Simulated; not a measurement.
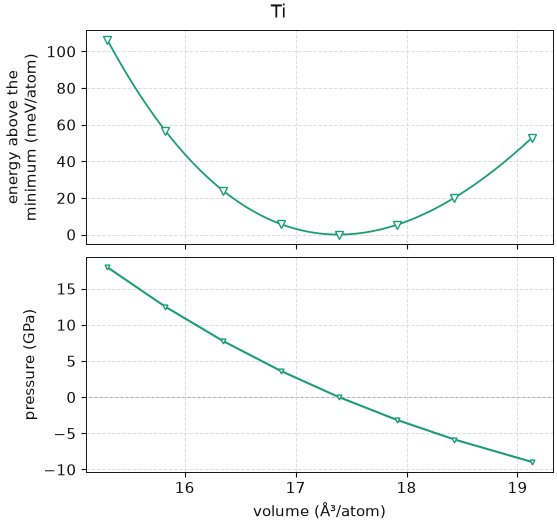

The plot gives the computed energy above the minimum and pressure against volume for Ti, space group P6_3/mmc (No. 194).

Cell as given: a = 2.939 Å, b = 2.939 Å, c = 4.650 Å, α = 90.00°, β = 90.00°, γ = 120.00°; 2 atoms.

Computed with an electronic-structure code: third-order Birch-Murnaghan fit to density functional energies at scaled volumes of the given relaxed cell, shape and atoms relaxed at each volume (as far as symmetry leaves them free); energies count from the fitted minimum; plane waves with PAW datasets, Γ-centred k mesh. Level: PBE, no spin polarisation.

- wave cutoff: 420 eV
- k mesh: 18×18×10
- occupations: Gaussian
- smearing width: 0.1 eV

Question: What equilibrium volume and bulk modulus follow from the curve?

Answer: A third-order Birch–Murnaghan fit gives V0 = 17.39 Å³/atom, B0 = 112 GPa and B′ = 3.6.

Question: What does the pressure do across the range?

Answer: It falls from 17.96 GPa at volume 15.302 Å³/atom to −8.95 GPa at 19.128 Å³/atom, and changes sign near 17.39 Å³/atom.

Question: Is there a gap?

Answer: No, the levels on the k mesh show a metal at every point.

Wall time of the runs with 2 atoms in the input, where recorded: PBE fixed-volume relaxation (7 runs), 9.9 to 17 s each; PBE cell relaxation, 26 s. They ran on one thread of Arm Neoverse V2. Each time covers all that its run computed. The hosts were shared with other jobs. The program was a development build.
